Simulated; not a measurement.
CaH2O2

```
CELL_PARAMETERS angstrom
3.58900 0.00000 0.00000
-1.79450 3.10817 0.00000
0.00000 0.00000 4.91100
ATOMIC_POSITIONS crystal
Ca 0.00000 0.00000 0.00000
O 0.66667 0.33333 0.23410
O 0.33333 0.66667 0.76590
H 0.66667 0.33333 0.42850
H 0.33333 0.66667 0.57150
```

Space group P-3m1; not relaxed (largest force 0.4 eV/Å).

Method: Kohn-Sham DFT of a periodic cell, r2SCAN, built-in PAW.

The density is the valence pseudo-density of a PAW calculation; it isn't the true density close to the nuclei.

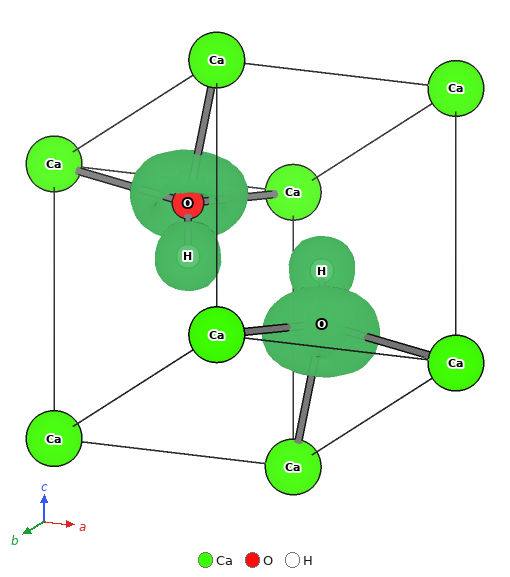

Figure 1. Isosurface of the ELF at 0.8 (green), seen at an oblique angle. Core shells and regions of very low density are left out. Sticks mark near contacts.

What do the ELF domains correspond to?

The ELF exceeds this value in two regions around hydrogen nuclei and two regions wrapped around O (the valence shell of each), counted in one cell of 5 atoms. Any copies at cell faces, edges or corners count once.


O–H (0.95 Å): the ELF climbs to about 0.95 towards the hydrogen, as it does in any bond to H (an ordinary covalent bond to hydrogen). Ca–O (2.37 Å): the ELF is about 0.05 at the midpoint (a closed-shell, largely ionic contact).

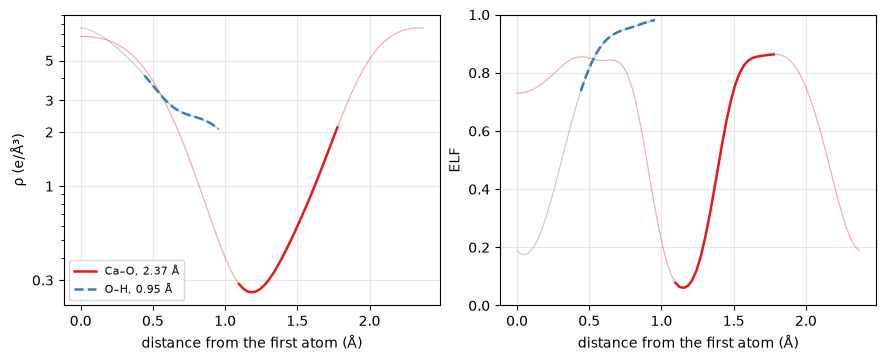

Figure 2. Valence electron density and electron localisation function along straight lines between neighbouring atoms. Thin, pale parts lie inside the atomic spheres.

Compare the contacts.

Ca–O (2.37 Å): the density is about 0.26 e/Å³ at the midpoint; the ELF is about 0.05 at the midpoint: a closed-shell, largely ionic contact.
O–H (0.95 Å): the density is about 3.8 e/Å³ at the midpoint; the ELF climbs to about 0.95 towards the hydrogen; a covalent bond by its length.

Does the calculation give a band gap?

It is gapped, with a Kohn–Sham gap of 4.9 eV on the k-point mesh, an upper bound to the gap of this method.

Run time: the r2SCAN band structure behind this (5 atoms in its input) took 12 s of wall time on 2 threads of Intel Xeon at 2.7 GHz, with a peak memory of 0.52 GiB. Command: `dft run input.yaml --threads 2 --pin off --max-ram 5632MiB --backend cpu --events-out ev --progress --plain --runs-dir out`. The host was shared, so the time is rough. The program was a development build.
